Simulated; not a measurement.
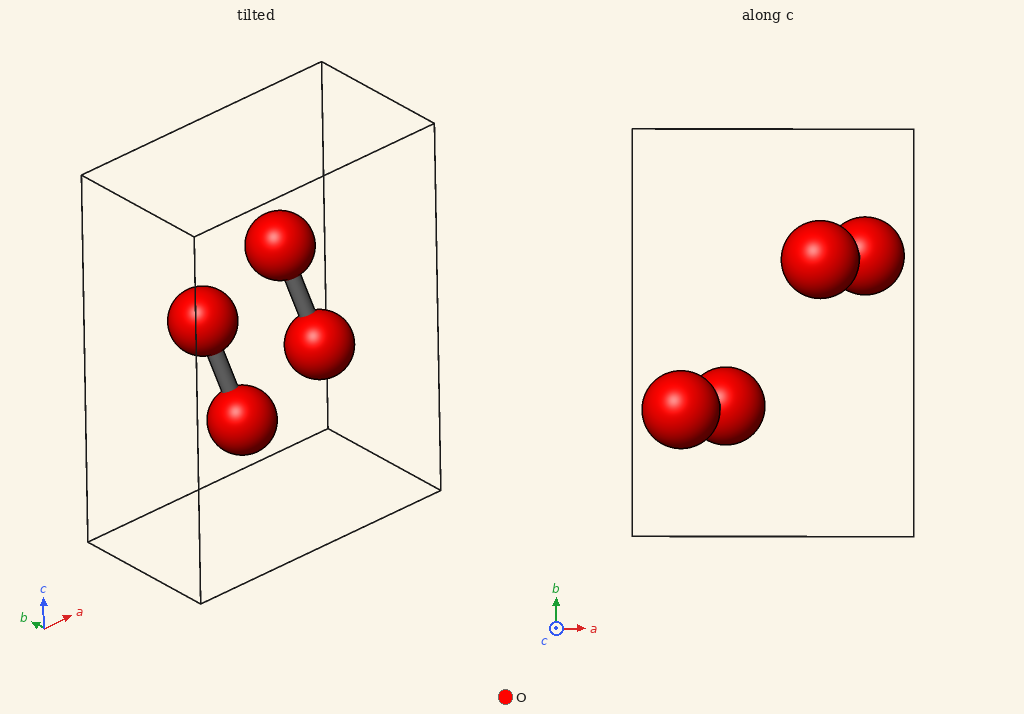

Crystal structure, ball-and-stick style, seen slightly off an axis and along the c axis. The edges of the conventional unit cell are marked.

O, space group P-1 (No. 2), a = 2.988 Å, b = 4.028 Å, c = 4.044 Å, α = 86.74°, β = 68.39°, γ = 88.84°. The initial geometry was a structure listed in the Materials Project. The cell was then strained or its atoms displaced on purpose. It was run through an electronic-structure code as a DFT input.

This one geometry was computed with an electronic-structure code (DFT, plane waves, PAW) at three levels of theory: HSE06, PBE and r2SCAN.

Question: Which level gives the highest pressure at this volume, and what does that say about its equilibrium volume?

Answer: Highest: PBE (6.0 GPa), which points to the largest equilibrium volume. Lowest, with the smallest volume: HSE06 (-3.2 GPa). Levels within 0.5 GPa of each other can't be told apart.

Question: How does the band gap change with the level of theory?

Answer: PBE: a gap of 0.92 eV, indirect; r2SCAN: a gap of 1.00 eV, indirect; HSE06: a gap of 1.71 eV, indirect.

Question: Collect the results in a table.

Answer:
| level | cutoff (eV) | k-mesh of the run's cell | gap (eV) | pressure (GPa) |
| --- | --- | --- | --- | --- |
| HSE06 | 420 | 6×4×6 | 1.71 | -3.2 |
| PBE | 420 | 8×6×10 | 0.92 | 6.0 |
| r2SCAN | 500 | 8×6×10 | 1.00 | 0.9 |

Gaps are taken on the k-mesh, the band path or extra points of each run.

Wall-clock times with 4 atoms in the input: PBE single point, 7.1 s; r2SCAN single point, 15 s; HSE06 single point, 84 s. They ran on 4 threads of AMD EPYC 7571. Launch command: `dft run input.yaml --threads 4 --pin off --max-ram 4608MiB --backend cpu --events-out ev --progress --plain --runs-dir out`. The times give a sense of scale, and aren't a controlled comparison. The hosts were shared, and the program was a development build.
